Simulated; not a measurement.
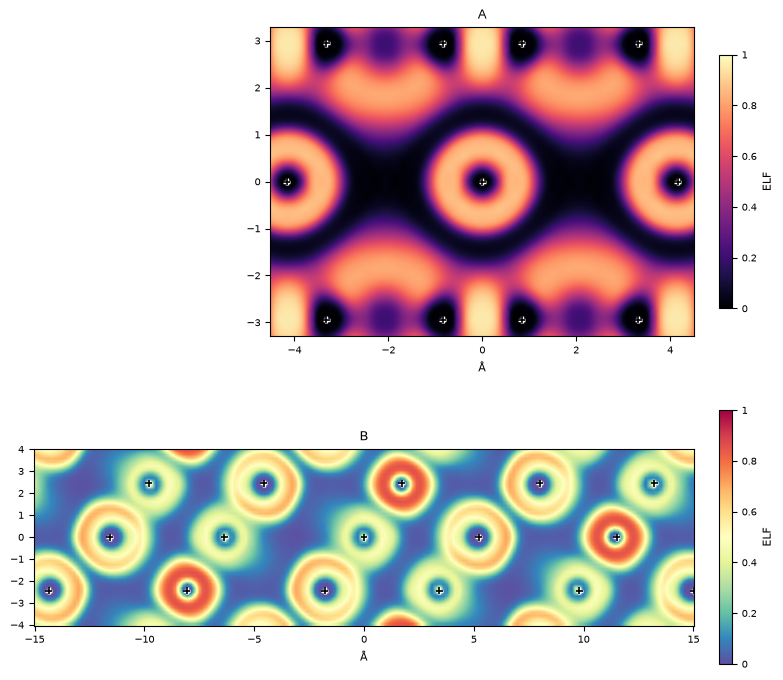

The ELF of 2 systems, each on a plane through atoms (crosses mark nuclei in the plane).

Level of theory: DFT PBE+D3(BJ), scalar-relativistic, plane waves, PAW.

System 1: Bi₂Te₂S, the (110) plane of the conventional cell. Space group R-3m.

System 2: SrB₆, the (101̄) plane of the conventional cell. Space group Pm-3m.

Match each panel to its system.

Answer. Panel A is system 2, SrB₆: the plane holds Sr and B. B–B (1.69 Å): the ELF peaks at about 0.95 between the atoms. Panel B is system 1, Bi₂Te₂S: the plane holds Bi, Te and S. Bi–S (2.99 Å): the ELF peaks at about 0.85 in the valence shell of S, 0.8 Å from its nucleus, and drops to about 0.25 between the two atoms.

Cost: of two timed runs behind this (PBE+D3(BJ) cell relaxation), the shorter needed 13 s of wall time and the longer 72 s, on 2 threads of Arm Neoverse V1 or Arm Neoverse V2. Shared hosts; development build.
